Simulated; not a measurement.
**Single-point calculation of In27As27F (part 2 of 2)**

The same run, continued: In27As27F (defect cell, 55 atoms in the cell); DFT PBE, scalar-relativistic, plane waves, PAW, spin-polarised; cutoff 420 eV, 1×1×1 k-mesh, Gaussian smearing of 0.05 eV, collinear spins. The structure derives from an entry of the Crystallography Open Database.

Output, continued:
```
--- Per-component energies (eV) ---
  E_band       = -8261.409526
  E_kinetic    = 9618.649798
  E_local      = -88825.196059  (includes V_loc(G=0)·N_el)
  E_nonlocal   = -8111.696728
  E_hartree    = 43014.266245
  E_xc         = -8043.505020
  E_vxc        = -4940.684328  (∫ρ·V_xc dr)
  E_paw        = -161958.669143  (= ΣΔE_a)
  E_vpaw       = -2031.048785  (= ΣTr[D̂ρ^β])
  E_aug_tail   = 0.002992  (compensation charges beyond the density's cutoff)
  E_ewald      = -68758.656270
  E_smearing   = -0.084580  (= −TS)
  E_closure    = 0.000000  (closes the sum)
  Σ components = -283064.888765   (vs F -283064.888765, Δ=0.00e0)
--- Forces (eV/Å), atoms counted from 1 ---
  atom   1  In    -0.00239553     0.00413661    -0.00151365
  atom   2  In     0.00838160     0.00733353     0.00293560
  atom   3  In     0.00362209    -0.00136073     0.00071146
  atom   4  In     0.00239161     0.00749117     0.00112105
  atom   5  In     0.00768998    -0.00815126     0.00293481
  atom   6  In    -0.00764835     0.00031026     0.00055619
  atom   7  In     0.00091187    -0.00276729    -0.00006899
  atom   8  In    -0.00241308    -0.00094787    -0.00009822
  atom   9  In     0.00739030     0.00013198    -0.00047981
  atom  10  In     0.00097139     0.00933294     0.00801051
  atom  11  In    -0.00855119     0.00225369    -0.00769455
  atom  12  In    -0.00514208    -0.00579210     0.00513125
  atom  13  In     0.00400595    -0.00821745     0.00641639
  atom  14  In    -0.00293597    -0.00321793    -0.00407331
  atom  15  In     0.00897436    -0.01521803    -0.00206032
  atom  16  In     0.00099305    -0.00113862    -0.00193880
  atom  17  In    -0.00571202     0.00316133    -0.00386959
  atom  18  In     0.00596061     0.00544016    -0.00573965
  atom  19  In     0.00054978    -0.00124274     0.00277239
  atom  20  In     0.00450315    -0.00723030    -0.00600526
  atom  21  In    -0.01194170     0.00645448    -0.01315749
  atom  22  In     0.00152175     0.00116478    -0.00646388
  atom  23  In    -0.00029334    -0.01815472     0.00968657
  atom  24  In     0.00465302    -0.00771136     0.00322855
  atom  25  In    -0.00028956    -0.00077972     0.00663719
  atom  26  In    -0.00635791     0.00578294     0.00489842
  atom  27  In     0.00198337    -0.00532674     0.00102102
  atom  28  As     0.00208057    -0.00851121     0.00087409
  atom  29  As    -0.00471265    -0.00195006    -0.00768893
  atom  30  As     0.00059617    -0.00465645     0.00174851
  atom  31  As    -0.00437067     0.00258759    -0.00298817
  atom  32  As     0.00124392     0.00387244    -0.00140132
  atom  33  As    -0.00359428    -0.00153852    -0.01301374
  atom  34  As    -0.00113764    -0.00209277    -0.00084080
  atom  35  As     0.00038596    -0.00353592    -0.00383611
  atom  36  As    -0.00158255     0.00285896    -0.00304389
  atom  37  As    -0.00710749    -0.00132007    -0.00408462
  atom  38  As    -0.00264117     0.00008347    -0.00245080
  atom  39  As     0.00073383     0.00211752     0.00648787
  atom  40  As    -0.00227037     0.00334687     0.00078364
  atom  41  As     0.00495494     0.00589232     0.00723556
  atom  42  As     0.00258260     0.00845959     0.00431445
  atom  43  As    -0.00252953    -0.00354563     0.00003039
  atom  44  As     0.00539874    -0.00821411     0.00480056
  atom  45  As    -0.00287344     0.00403207     0.00145053
  atom  46  As     0.00208771    -0.00428026     0.00098184
  atom  47  As     0.00569153     0.00580695    -0.00088925
  atom  48  As     0.00063218     0.00168220    -0.00007379
  atom  49  As    -0.01535879    -0.00049832    -0.00422481
  atom  50  As     0.00232987     0.00687668     0.00319478
  atom  51  As     0.00637634     0.01324574     0.00701556
  atom  52  As    -0.00301768     0.00315119     0.00053592
  atom  53  As     0.00186427     0.00454265    -0.00132239
  atom  54  As    -0.00394651     0.00377334    -0.00301203
  atom  55  F      0.00736296     0.00207594     0.00651883
  max |Σ_I F_I| component: 1.95e-6 eV/Å
--- Band table (eV) ---
  k-point 0 ↑: bands = ["-26.8537", "-26.8536", "-26.8535", "-26.8532", "-26.8531", "-26.8527", "-26.8526", "-26.8525", "-26.8524", "-26.8517", ... 249 levels left out ..., "-6.2492", "-6.2488", "-6.2478", "-6.2295", "-6.2050", "-6.2048", "-6.2045", "-6.1901", "-6.1900", "-6.1758", "-6.1750", "-6.1739", "-3.8339", "-2.8774", "-2.8768", "-2.8761", "-2.8566", "-2.8557", "-2.8546", "-2.8350", "-2.7652", "-2.5362", "-2.5360", "-2.5062", "-2.5058", "-2.5055", "-2.3948", "-1.9535", "-1.9532",
      "-1.9529", "-1.9464", "-1.9393", "-1.9384", "-1.9382", "-1.9181", "-1.9177", "-1.9009", "-1.9007", "-1.8997", "2.0614", "2.0695", "2.0803", "2.3725", "2.3728", "2.3737", "2.3969", "2.3977", "2.3981", "2.4334", "2.4340", "2.4539", "3.0139", "3.0159", "3.0202", "3.2282", "3.2632", "3.2638", "3.2641", "3.2792", "3.3067", "3.3081", "3.3083", "3.3126", "3.3128", "3.3783", "3.8611", "3.8679", "3.8725", "4.6183",
      "4.6183", "4.6270", "4.6276", "4.6280", "4.6787", "4.6792", "4.6806", "4.8366", "4.8380", "4.8391", "4.9731", "6.0686", "6.0691", "6.0694", "6.1431", "6.1434", "6.1446", "6.1450", "6.1450", "6.1451", "6.1696", "6.1707", "6.1708", "6.3133", "6.3275", "6.3283", "6.3332", "6.3335", "6.3347", "6.3656", "6.3656", "6.3660", "6.6308", "6.6337", "6.6363", "7.2215", "7.2218", "7.2311", "7.2316", "7.2320",
      "7.2335", "7.2340", "7.2487", "7.2500", "7.2503", "7.2672", "7.2677", "7.2700", "7.3385", "7.3431", "7.3459", "7.8930", "8.0579", "8.0587", "8.0593", "9.1401", "9.1403", "9.1410", "9.1658", "9.1900", "9.2401", "9.2411", "9.2437", "9.8500", "9.8501", "9.8509", "9.8868", "9.8869", "9.9473", "10.3333", "10.3337", "10.3389", "10.3651", "10.3661", "10.3664", "10.3727", "10.3742", "10.4340", "10.4361", "10.4366",
      "10.6085", "10.6198", "10.6201", "10.6693", "10.6728", "10.6734", "10.9950", "11.9159", "11.9161", "11.9174", "12.6969", "12.6978", "12.7001", "12.7048", "12.7104", "12.7113", "12.7160", "12.7165", "12.7221", "12.7240", "12.7242", "12.7527", "12.7529", "12.8849", "12.8863", "12.8869", "13.0747", "13.0755", "13.0760", "13.2030", "13.2033", "13.2149", "13.2167", "13.2188", "13.2202", "13.2221", "13.2257", "13.2901", "14.1230", "14.2244",
      "14.2247", "14.2262", "14.2597", "14.2598", "14.2614", "14.4922", "14.6781", "14.6786", "14.6796", "14.7375", "14.7397"]
  k-point 0 ↓: bands = ["-26.8535", "-26.8534", "-26.8533", "-26.8529", "-26.8529", "-26.8524", "-26.8523", "-26.8522", "-26.8522", "-26.8514", ... 249 levels left out ..., "-6.2491", "-6.2487", "-6.2477", "-6.2294", "-6.2049", "-6.2048", "-6.2044", "-6.1901", "-6.1900", "-6.1757", "-6.1750", "-6.1739", "-3.8322", "-2.8757", "-2.8750", "-2.8743", "-2.8548", "-2.8539", "-2.8529", "-2.8333", "-2.7634", "-2.5343", "-2.5342", "-2.5043", "-2.5039", "-2.5037", "-2.3929", "-1.9516", "-1.9513",
      "-1.9510", "-1.9445", "-1.9374", "-1.9365", "-1.9363", "-1.9161", "-1.9157", "-1.8988", "-1.8986", "-1.8976", "2.0622", "2.0703", "2.0810", "2.3735", "2.3737", "2.3746", "2.3978", "2.3986", "2.3990", "2.4343", "2.4349", "2.4548", "3.0148", "3.0168", "3.0211", "3.2292", "3.2643", "3.2649", "3.2652", "3.2802", "3.3079", "3.3092", "3.3094", "3.3137", "3.3139", "3.3795", "3.8619", "3.8687", "3.8734", "4.6195",
      "4.6196", "4.6282", "4.6288", "4.6292", "4.6801", "4.6807", "4.6820", "4.8378", "4.8392", "4.8403", "4.9746", "6.0703", "6.0707", "6.0710", "6.1447", "6.1451", "6.1462", "6.1466", "6.1466", "6.1467", "6.1712", "6.1723", "6.1724", "6.3150", "6.3293", "6.3301", "6.3350", "6.3352", "6.3365", "6.3673", "6.3673", "6.3677", "6.6325", "6.6354", "6.6380", "7.2233", "7.2236", "7.2329", "7.2334", "7.2338",
      "7.2354", "7.2359", "7.2506", "7.2519", "7.2521", "7.2691", "7.2696", "7.2719", "7.3405", "7.3450", "7.3479", "7.8935", "8.0601", "8.0608", "8.0614", "9.1407", "9.1409", "9.1416", "9.1664", "9.1906", "9.2408", "9.2417", "9.2443", "9.8504", "9.8505", "9.8514", "9.8872", "9.8874", "9.9478", "10.3339", "10.3343", "10.3396", "10.3658", "10.3667", "10.3671", "10.3734", "10.3749", "10.4347", "10.4368", "10.4373",
      "10.6094", "10.6206", "10.6209", "10.6702", "10.6737", "10.6743", "10.9958", "11.9164", "11.9166", "11.9179", "12.6976", "12.6985", "12.7008", "12.7055", "12.7111", "12.7120", "12.7167", "12.7172", "12.7229", "12.7248", "12.7249", "12.7535", "12.7537", "12.8858", "12.8873", "12.8878", "13.0759", "13.0768", "13.0772", "13.2043", "13.2046", "13.2162", "13.2178", "13.2200", "13.2215", "13.2234", "13.2268", "13.2913", "14.1240", "14.2254",
      "14.2257", "14.2272", "14.2607", "14.2608", "14.2623", "14.4932", "14.6789", "14.6795", "14.6805", "14.7384", "14.7406"]
--- Löwdin populations: 55 sites ---
  site symbol       q [e]    m [muB]
     0     In     12.6671    -0.0001
     1     In     12.6695    -0.0000
     2     In     12.6696    -0.0000
     3     In     12.6713    -0.0001
     4     In     12.6697    -0.0000
     5     In     12.6713    -0.0001
     6     In     12.6671    -0.0001
     7     In     12.6671    -0.0001
     8     In     12.6713    -0.0001
     9     In     12.6695    -0.0000
    10     In     12.6634    -0.0001
    11     In     12.6696    -0.0000
    12     In     12.6698    -0.0000
    13     In     12.6698    -0.0000
    14     In     12.5772     0.0000
    15     In     12.6671    -0.0001
    16     In     12.6695    -0.0000
    17     In     12.6696    -0.0000
    18     In     12.6695    -0.0000
    19     In     12.6695    -0.0000
    20     In     12.5747     0.0000
    21     In     12.6713    -0.0001
    22     In     12.5768     0.0000
    23     In     12.5794     0.0000
    24     In     12.6713    -0.0001
    25     In     12.6695    -0.0000
    26     In     12.6713    -0.0001
    27     As     15.2883     0.0026
    28     As     15.2909     0.0025
    29     As     15.2883     0.0026
    30     As     15.2882     0.0026
    31     As     15.2882     0.0026
    32     As     15.2936     0.0030
    33     As     15.2914     0.0024
    34     As     15.2883     0.0026
    35     As     15.2883     0.0026
    36     As     15.2909     0.0025
    37     As     15.2909     0.0025
    38     As     15.2789     0.0029
    39     As     15.2882     0.0026
    40     As     15.2784     0.0029
    41     As     15.2781     0.0029
    42     As     15.2883     0.0026
    43     As     15.2909     0.0025
    44     As     15.2883     0.0026
    45     As     15.2883     0.0026
    46     As     15.2790     0.0029
    47     As     15.2786     0.0029
    48     As     15.2936     0.0030
    49     As     15.2782     0.0029
    50     As     15.2936     0.0030
    51     As     15.2883     0.0026
    52     As     15.2883     0.0026
    53     As     15.2936     0.0030
    54      F      7.5081     0.0000
  spilling = 0.001349 (of n_electrons = 763.000000)
--- Bader charges: 55 sites ---
  site symbol  charge [e]  shift [e]    m [muB]
     0     In      0.7792     0.0025     0.0002
     1     In      0.7775     0.0026     0.0002
     2     In      0.7775     0.0026     0.0002
     3     In      0.7716     0.0024     0.0002
     4     In      0.7773     0.0026     0.0002
     5     In      0.7717     0.0024     0.0002
     6     In      0.7793     0.0025     0.0002
     7     In      0.7793     0.0025     0.0002
     8     In      0.7717     0.0024     0.0002
     9     In      0.7775     0.0026     0.0002
    10     In      0.7824     0.0024     0.0002
    11     In      0.7775     0.0026     0.0002
    12     In      0.7773     0.0026     0.0002
    13     In      0.7772     0.0026     0.0002
    14     In      0.9157     0.0024     0.0003
    15     In      0.7793     0.0025     0.0002
    16     In      0.7776     0.0026     0.0002
    17     In      0.7775     0.0026     0.0002
    18     In      0.7775     0.0026     0.0002
    19     In      0.7775     0.0026     0.0002
    20     In      0.9194     0.0023     0.0003
    21     In      0.7717     0.0024     0.0002
    22     In      0.9162     0.0023     0.0003
    23     In      0.9124     0.0023     0.0003
    24     In      0.7717     0.0024     0.0002
    25     In      0.7775     0.0026     0.0002
    26     In      0.7718     0.0024     0.0002
    27     As     -0.7733     0.0025     0.0025
    28     As     -0.7758     0.0025     0.0024
    29     As     -0.7734     0.0025     0.0025
    30     As     -0.7735     0.0025     0.0025
    31     As     -0.7735     0.0025     0.0025
    32     As     -0.7598     0.0022     0.0029
    33     As     -0.7753     0.0025     0.0023
    34     As     -0.7734     0.0025     0.0025
    35     As     -0.7736     0.0025     0.0025
    36     As     -0.7758     0.0025     0.0024
    37     As     -0.7758     0.0024     0.0024
    38     As     -0.7524     0.0026     0.0028
    39     As     -0.7735     0.0025     0.0025
    40     As     -0.7520     0.0026     0.0028
    41     As     -0.7517     0.0026     0.0028
    42     As     -0.7734     0.0025     0.0025
    43     As     -0.7757     0.0024     0.0024
    44     As     -0.7735     0.0025     0.0025
    45     As     -0.7734     0.0025     0.0025
    46     As     -0.7524     0.0026     0.0028
    47     As     -0.7521     0.0026     0.0028
    48     As     -0.7598     0.0022     0.0029
    49     As     -0.7518     0.0026     0.0028
    50     As     -0.7604     0.0022     0.0029
    51     As     -0.7736     0.0025     0.0025
    52     As     -0.7735     0.0025     0.0025
    53     As     -0.7595     0.0022     0.0029
    54      F     -0.8110     0.0006     0.0000
  estimated error of the sums over rays = 5.4e-4 e
```

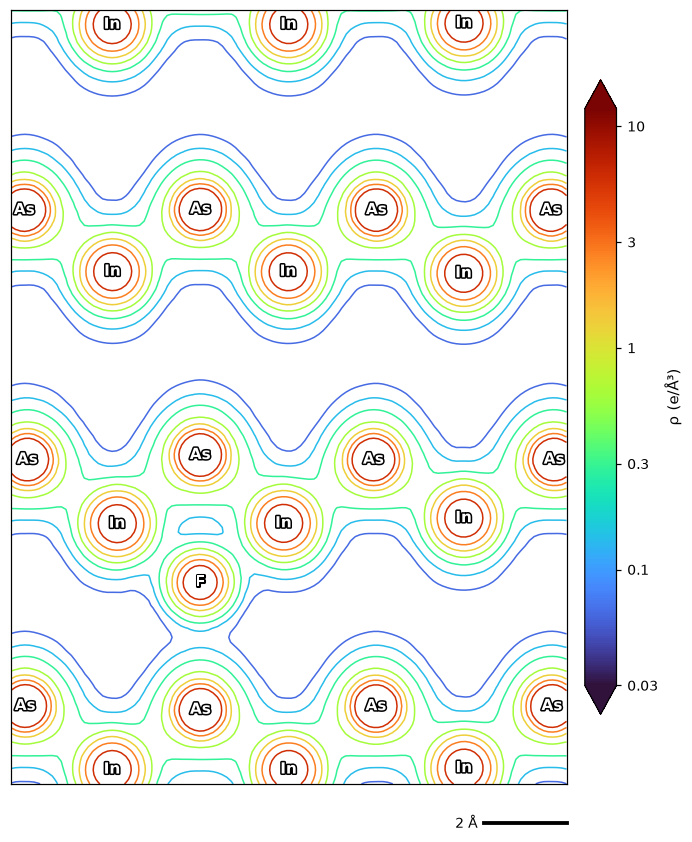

*Valence electron density on the (011̄) plane of the calculation cell.*

In–F (2.47 Å): ρ is about 0.23 e/Å³ halfway. In–As (2.59 Å): ρ is about 0.45 e/Å³ halfway. In–As (2.68 Å): ρ is about 0.38 e/Å³ halfway. Away from the nuclei the density in this plane falls to 0.008 e/Å³ at its lowest. The plotted fields are those of the smooth pseudo-waves, so they aren't physical inside the PAW spheres.

Timing: the run behind this (55 atoms in its input) took 2.5 min of wall time on 8 threads of Arm Neoverse V1, with a peak memory of 3.9 GiB. Command: `dft run input.yaml --threads 8 --pin off --max-ram 16384MiB --backend cpu --events-out ev --progress --plain --runs-dir out`. The host was shared, and the program was a development build.
